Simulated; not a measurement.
Consider ScPd₃.

```cif
data_structure
_symmetry_space_group_name_H-M 'P 1'
_symmetry_Int_Tables_number 1
_cell_length_a 3.8866
_cell_length_b 3.8866
_cell_length_c 4.1006
_cell_angle_alpha 90.000
_cell_angle_beta 90.000
_cell_angle_gamma 90.000
_cell_volume 61.94
loop_
_atom_site_label
_atom_site_type_symbol
_atom_site_fract_x
_atom_site_fract_y
_atom_site_fract_z
_atom_site_occupancy
Sc1 Sc 0.00000 0.00000 0.00000 1
Pd1 Pd 0.00000 0.50000 0.50000 1
Pd2 Pd 0.50000 0.00000 0.50000 1
Pd3 Pd 0.50000 0.50000 0.00000 1
```

Space group P4/mmm; changed on purpose from its base cell (uniaxial strain along c, a, b and atoms relaxed: +4.0 %); computed without spin polarisation.

The calculation used an electronic-structure code, DFT PBEsol, scalar-relativistic, plane waves, PAW.

Q: What will maps of the valence pseudo-density and electron localisation function show?

A: Sc–Pd (2.82 Å): the density is about 0.22 e/Å³ at the midpoint; the ELF is about 0.20 at the midpoint: no shared electron pair shows on this line.

Q: Does the calculation make it a metal, or give it a gap?

A: It has no gap at the Fermi level at this level of theory.

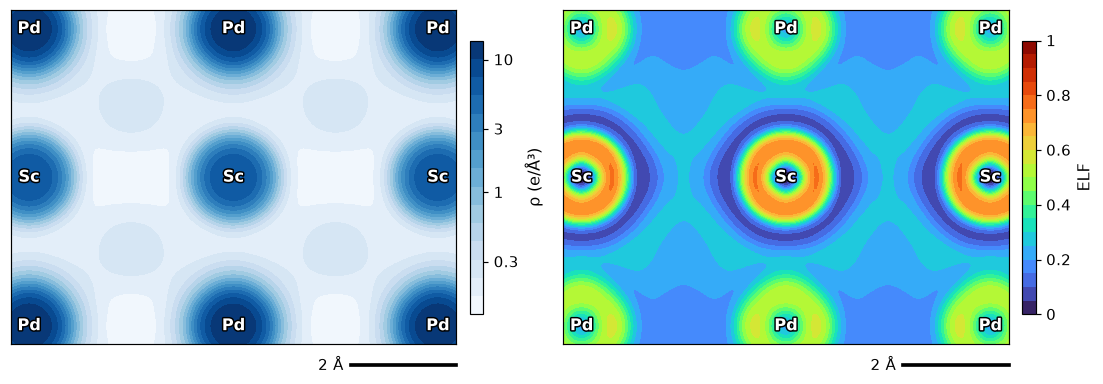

Computed valence pseudo-density and electron localisation function on the (011) plane of the conventional cell, in this order. 

In a PAW calculation such maps are meaningful between the atoms, not at the nuclei.

The PBEsol cell relaxation behind this (4 atoms in its input) took 3.3 min of wall time on one thread of Arm Neoverse V1, with a peak memory of 0.73 GiB. Launch command: `dft run input.yaml --threads 1 --pin off --max-ram 2560MiB --backend cpu --events-out ev --progress --plain --runs-dir out`. The host was shared with other jobs. The program was a development build.
